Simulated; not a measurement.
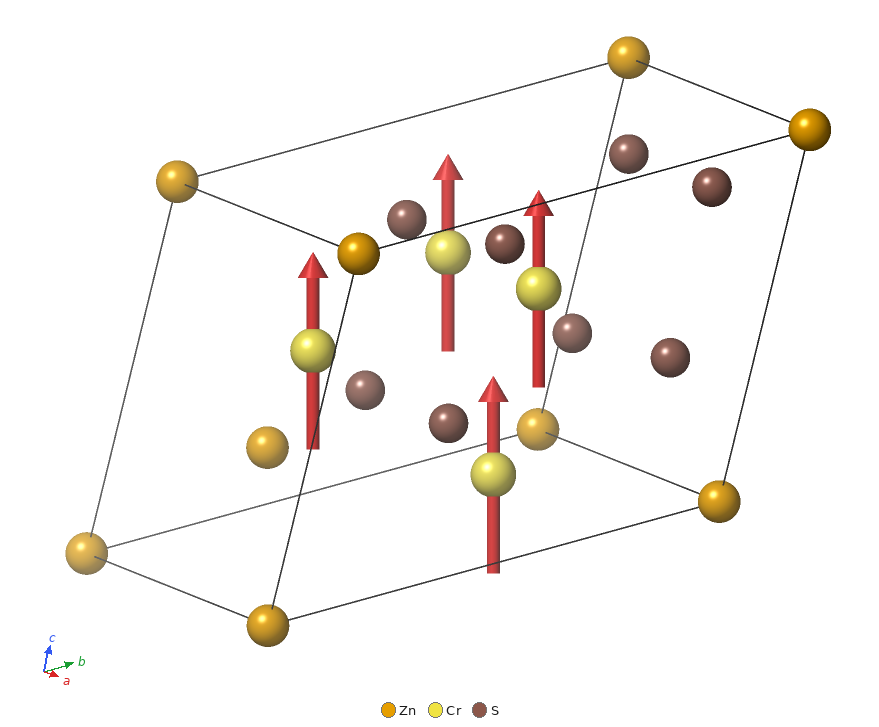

Shown here is a spheres-only view of the crystal, taken slightly off an axis. The wireframe shows the simulation cell. Arrows are the site magnetic moments above 0.25 μB (those induced on non-metal atoms are left out); longer means larger, and red and blue are up and down (without spin-orbit coupling the axis itself is arbitrary).

This is the state reached for ZnCr$_{2}$S$_{4}$. The numbers come from an electronic-structure code, DFT PBE, scalar-relativistic, plane waves, PAW, using a 420 eV plane-wave basis, Brillouin-zone sampling on a 6×6×6 mesh, Gaussian smearing of 0.1 eV, collinear spins.

Describe the spin arrangement.

Ferromagnetic (within this cell). Site moments: 4 Cr +2.7 μB. The net spin moment of the whole cell is 12.0 μB, including what lies between the atoms and on sites without an arrow.

The structure was taken from a structure as deposited in the Crystallography Open Database. The atoms were relaxed in a fixed cell with DFT PBE, scalar-relativistic, plane waves, PAW.

The PBE relaxation behind this (14 atoms in its input) took 48 s of wall time on 4 threads of Arm Neoverse V2, with a peak memory of 1.2 GiB. The host was shared, so the time is rough. The program was a development build.
